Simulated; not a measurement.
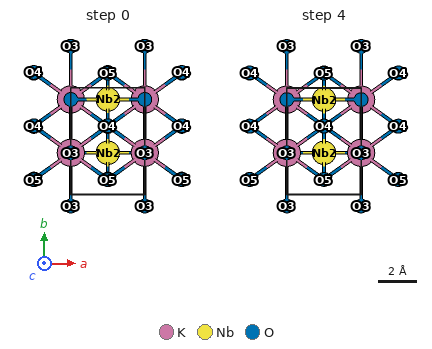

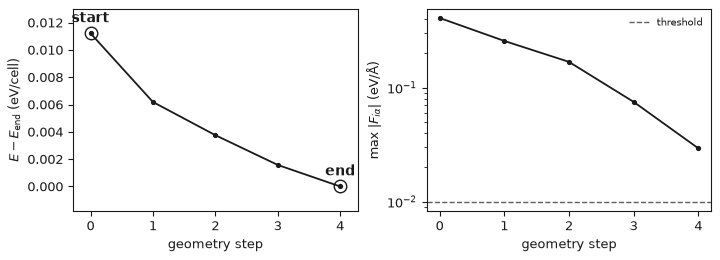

First and last geometry of a relaxation of crystalline KNbO3 (set up in Amm2), with the history of the run. The picture is a ball-and-stick view of the conventional cell (2 times the calculation's cell), seen along the c axis. Lengths and directions refer to the drawn axes.

Case: volume × 0.97, shape and atoms relaxed.

These are results of DFT r2SCAN, scalar-relativistic, plane waves, PAW, not measurements.

The input:
```yaml
crystal:
  lattice:
    - [4.0100085044, 0.0, -0.0057459637]
    - [0.0, 3.925628568, 0.0]
    - [-0.0129195034, 0.0, 4.0099325775]
  atoms:
    - { symbol: K, position: [0.8831581668, 0.0, 0.8993967441] }
    - { symbol: Nb, position: [0.3686025585, 0.5, 0.4139745728] }
    - { symbol: O, position: [0.4057771335, 0.0, 0.3768166468] }
    - { symbol: O, position: [0.9071694197, 0.5, 0.3826993452] }
    - { symbol: O, position: [0.3998927216, 0.5, 0.8754126912] }
basis:
  ecutwfc: 500
kpoints:
  mp_grid: { grid: [8, 8, 8] }
hamiltonian:
  xc: r2scan
scf:
  occupations: { method: gaussian, width: 0.02 }
output:
  forces: true
  stress: true
  eigenvalues: true
relax:
  adjacent_minimum: "off"
  f_tol: 0.01
  max_steps: 30
  cell: { stress_tol: 0.1, fix: [volume] }
```

Command:
```bash
dft run input.yaml --threads 1 --pin off --max-ram 2560MiB --backend cpu --events-out ev --progress --plain --runs-dir out
```

Q: What do the curves and the structures tell?

A: The run was cut off at its time limit before it had confirmed the relaxation, so the last structure need not be the relaxed one. Nb2 moves most relative to the cell: 0.021 Å along −c. By element the largest moves are Nb 0.021 Å, O 0.018 Å, K 0.005 Å. The drawn cell changes at constant volume: a 3.926 → 3.945 Å (+0.5 %), b 5.658 → 5.648 Å (−0.2 %), c 5.684 → 5.666 Å (−0.3 %). Among the contacts that change: Nb2–O4 2.164 → 2.125 Å, Nb2–O4 (another image) 1.854 → 1.881 Å, K1–O3 2.971 → 2.953 Å, K1–Nb2 3.522 → 3.507 Å. The space group stays Amm2 (No. 38). After 4 geometry steps the energy has fallen by 11.2 meV per cell of the calculation. The largest force component goes from 0.41 to 0.029 eV/Å. Pressure: 6.09 GPa at the start and 4.36 GPa at the end.

The r2SCAN fixed-volume relaxation behind this (5 atoms in its input) was stopped at its time limit after 4.7 min of wall time on one thread of Arm Neoverse V2. The host was shared, so the time is rough. The program was a development build.
